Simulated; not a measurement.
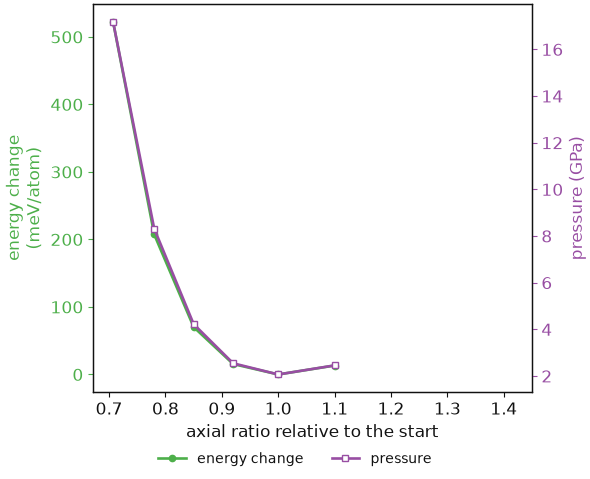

The picture above shows the energy change and pressure against relative axial ratio for AlNi, space group Pm-3m (No. 221).

The given structure:
```xyz
2
Lattice="2.8810 0.0000 0.0000 0.0000 2.8810 0.0000 0.0000 0.0000 2.8810" Properties=species:S:1:pos:R:3 pbc="T T T"
Al    0.0000    0.0000    0.0000
Ni    1.4405    1.4405    1.4405
```

Method: deformation of a crystal at fixed volume, lengths along the axis scaled against those across it, fractional coordinates fixed, by plane-wave density functional theory with PAW datasets, free energies less that of the undisturbed cell, pressure positive in compression; scalar-relativistic. Level: PBE, no spin polarisation.

```tsv
setting	value
wave cutoff	420 eV
k mesh	18×18×18
occupations	Gaussian
smearing width	0.15 eV
k shift	(0, 0, 0) (mesh steps)
start	as given
path	tetragonal
axis direction	(0, 0, 1) (Cartesian unit vector)
```

The points at relative axial ratio 1.200, 1.300 and 1.414 are left out of the plot. What values does the calculation give there?

| axial ratio relative to the start | energy change (meV/atom) | pressure (GPa) |
| --- | --- | --- |
| 1.200 | 43 | 3.2 |
| 1.300 | 83 | 3.9 |
| 1.414 | 145 | 4.8 |

Limits of the calculation: no spin polarisation, a magnetic state may lie lower; reference crystal is not relaxed.

Run times: 9 of the runs behind this (PBE single point; inputs of 2 atoms) took 9.1 to 12 s of wall time each (median 10 s), on one thread of Intel Xeon at 2.5 GHz (Skylake/Cascade Lake), where recorded. Launch command of the longest: `dft run input.yaml --threads 1 --pin off --max-ram 2560MiB --backend cpu --events-out ev --progress --plain --runs-dir out`. Some hosts were shared, and the program was a development build.
